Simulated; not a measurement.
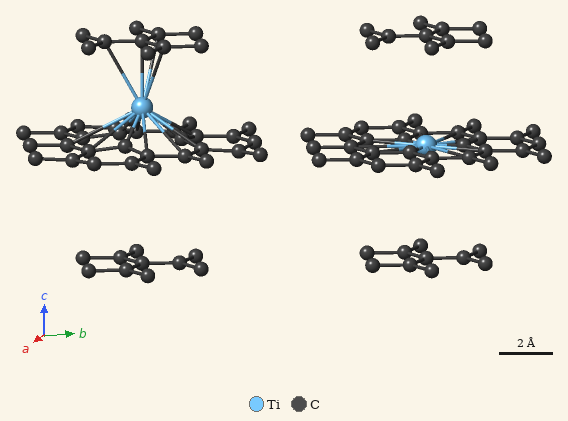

Two geometries of a defect cell of composition TiC27, drawn at one scale. One is the start of a relaxation, the other its converged end. Style: ball-and-stick. Shown: the atoms within 5.0 Å of the atom that moves most (axes of the conventional cell (3 times the calculation's cell) (origin shifted)), slightly off an axis. Lengths and directions refer to the drawn axes.

The calculation used DFT PBE, scalar-relativistic, plane waves, PAW. Set-up: plane-wave cutoff 420 eV; k-point mesh 5 × 5 × 5; occupations gaussian; smearing width 0.1 eV; no spin polarisation; atoms relaxed in a fixed cell; force threshold 0.025 eV/Å; at most 45 steps.

Question: Which one is relaxed?

Answer: The left one is the relaxed one. Case: Ti on a C site (c), charge +0, atoms relaxed at the host's cell. The atom that moves furthest is the Ti atom (1.47 Å along +c). By element the largest moves are Ti 1.47 Å, C 0.26 Å. The lattice vectors keep their values. Some distances before and after: C–Ti 4.242 → 2.562 Å, C–Ti 4.475 → 2.936 Å, C–Ti 1.424 → 1.937 Å, C–Ti 2.467 → 2.848 Å. New near contacts form, among them: C–Ti (4.24 → 2.56 Å). Bond angles that change, for instance: Ti–C–C 150.0° → 140.6°, Ti–C–C 120.0° → 116.1°, C–C–C 120.0° → 122.8°. Over 12 geometry steps the energy falls by 18.205 eV per cell of the calculation. Largest force component: 26 eV/Å at the start, 0.025 eV/Å at the end.

Limits of the set-up: the periodic images lie only 6.5 Å apart, so the values are limited by the cell's size.

Time and hardware: the PBE relaxation behind this (28 atoms in its input) took 3.9 min on 4 threads of Intel Xeon Platinum 8259CL (Skylake/Cascade Lake), with a peak memory of 1.3 GiB. Launch command: `dft run input.yaml --threads 4 --pin off --max-ram 10240MiB --backend cpu --events-out ev --progress --plain --runs-dir out`. The machine was shared, so the time is rough. The program was a development build.
